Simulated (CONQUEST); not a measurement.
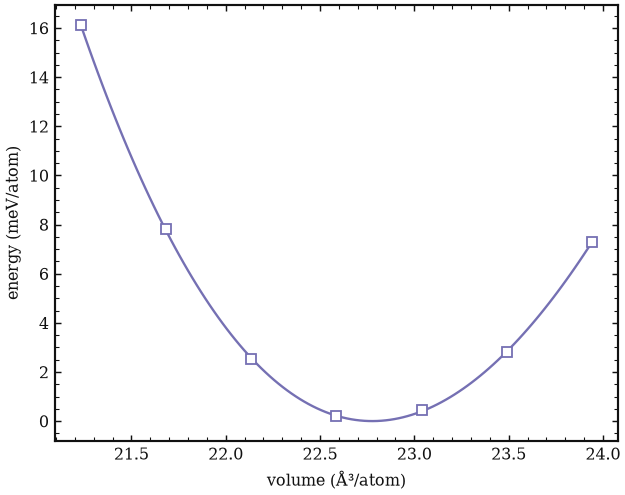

Plotted: energy against volume for SrGaSnH, space group P3m1 (No. 156).

Structure:
```yaml
crystal:
  lattice:
    - [4.48290, 0.00000, 0.00000]
    - [0.00000, 5.19120, 0.00000]
    - [0.00000, 0.00000, 7.76461]
  atoms:
    - { symbol: Sn, position: [0.00000, 0.45210, 0.66667] }
    - { symbol: Sn, position: [0.50000, 0.45210, 0.16667] }
    - { symbol: Sr, position: [0.00000, 0.00000, 0.00000] }
    - { symbol: Sr, position: [0.50000, 0.00000, 0.50000] }
    - { symbol: Ga, position: [0.00000, 0.60060, 0.33333] }
    - { symbol: Ga, position: [0.50000, 0.60060, 0.83333] }
    - { symbol: H, position: [0.00000, 0.93660, 0.33333] }
    - { symbol: H, position: [0.50000, 0.93660, 0.83333] }
```

Method: DFT in numerical atomic orbitals with pseudopotentials, no spin polarisation; energies at scaled volumes of the given cell, shape and fractions fixed, counted from the fit's minimum, third-order Birch-Murnaghan fit (CONQUEST 1.3). Level: PBE.

k mesh 6×5×4; occupations Fermi–Dirac; smearing width 0.05 eV; potentials PseudoDojo NC PBE; program settings basis DZP, grid points 48,60,80.

From this curve and the settings, what does the calculation give for the pressure at the same points?

The pressure falls from 3.46 GPa at volume 21.23 Å³/atom to −1.93 GPa at 23.94 Å³/atom, and changes sign near 22.75 Å³/atom.

```json
{"volume (Å³/atom)": "21.23", "pressure (GPa)": "3.46"}
{"volume (Å³/atom)": "21.68", "pressure (GPa)": "2.38"}
{"volume (Å³/atom)": "22.14", "pressure (GPa)": "1.35"}
{"volume (Å³/atom)": "22.59", "pressure (GPa)": "0.29"}
{"volume (Å³/atom)": "23.04", "pressure (GPa)": "-0.49"}
{"volume (Å³/atom)": "23.49", "pressure (GPa)": "-1.21"}
{"volume (Å³/atom)": "23.94", "pressure (GPa)": "-1.93"}
```

Limits of the calculation: the atomic fractions, and in a volume scan the shape, are frozen while scaling, which makes layered, chain and framework solids too stiff.

Time and hardware: the PBE equation of state behind this needed 12 min of wall time on one thread of AMD EPYC 9R45 (Zen 5). The host was shared with other jobs, which can slow a run.
